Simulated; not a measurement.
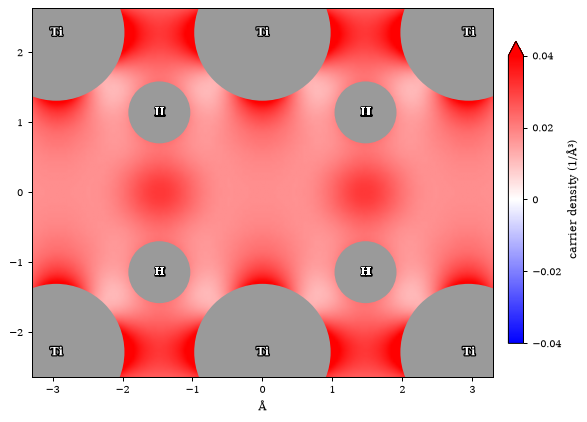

The picture shows: TiH. Where the extra electron sits when 0.1 electron is added to the 4-atom cell of the calculation (uniform compensating background, atoms fixed); the change of density for each carrier, counted positive where the carrier is: a map on the (100) plane of the conventional cell, with grey discs over the atomic cores. Cores are masked to 1.0 Å (Ti) and 0.4 Å (H).

Space group P4_2/mmc. The cell comes from a database of computed structures, not from a measurement.

Computed with an electronic-structure code, DFT PBE, scalar-relativistic, plane waves, PAW.

In a PAW calculation such maps are meaningful between the atoms, not at the nuclei.

Input file:

```
crystal:
  lattice:
    - [2.9474928546, 0.0, 0.0]
    - [0.0, 2.9474928546, 0.0]
    - [0.0, 0.0, 4.56814048]
  atoms:
    - { symbol: Ti, position: [0.5, 0.0, 0.5] }
    - { symbol: Ti, position: [0.0, 0.5, 0.0] }
    - { symbol: H, position: [0.0, 0.0, 0.25] }
    - { symbol: H, position: [0.0, 0.0, 0.75] }
total_charge: -0.1
basis:
  ecutwfc: 420
  fft_grid_basis: typed
kpoints:
  mp_grid: { grid: [12, 12, 8] }
hamiltonian:
  xc: pbe
  pseudopotentials: { kind: paw }
scf:
  occupations: { method: gaussian, width: 0.05 }
output:
  forces: true
  stress: true
  eigenvalues: true
  bader: true
  write_density: true
  volumetric_format: npy
```

Command:

```sh
dft run input.yaml --threads 1 --pin off --max-ram 2560MiB --backend cpu --events-out ev --progress --plain --runs-dir out
```

The picture shows the conventional cell (a = 2.95 Å, b = 2.95 Å, c = 4.57 Å, α = 90.00°, β = 90.00°, γ = 90.00°).

> Describe the change of density.

Summed over atomic cells sized by the Bader volumes, the added electron divides as Ti about 80 % and H about 20 %; the most favoured element is Ti, which fills 70 % of the volume.
Over the whole cell, outside the cores, it is densest 1.1 Å from a titanium nucleus and 1.2 Å from a hydrogen one.
The counter-flow of charge adds up to under 0.1 e for each carrier.
These are shares of the net change, screening included; the states that take the carrier can be more concentrated.

Time and hardware: of two timed runs behind this (inputs of 4 atoms), the shorter took 47 s of wall time and the longer 51 s, on one thread of Arm Neoverse N1. The hosts were shared, so the times are rough. The program was a development build.
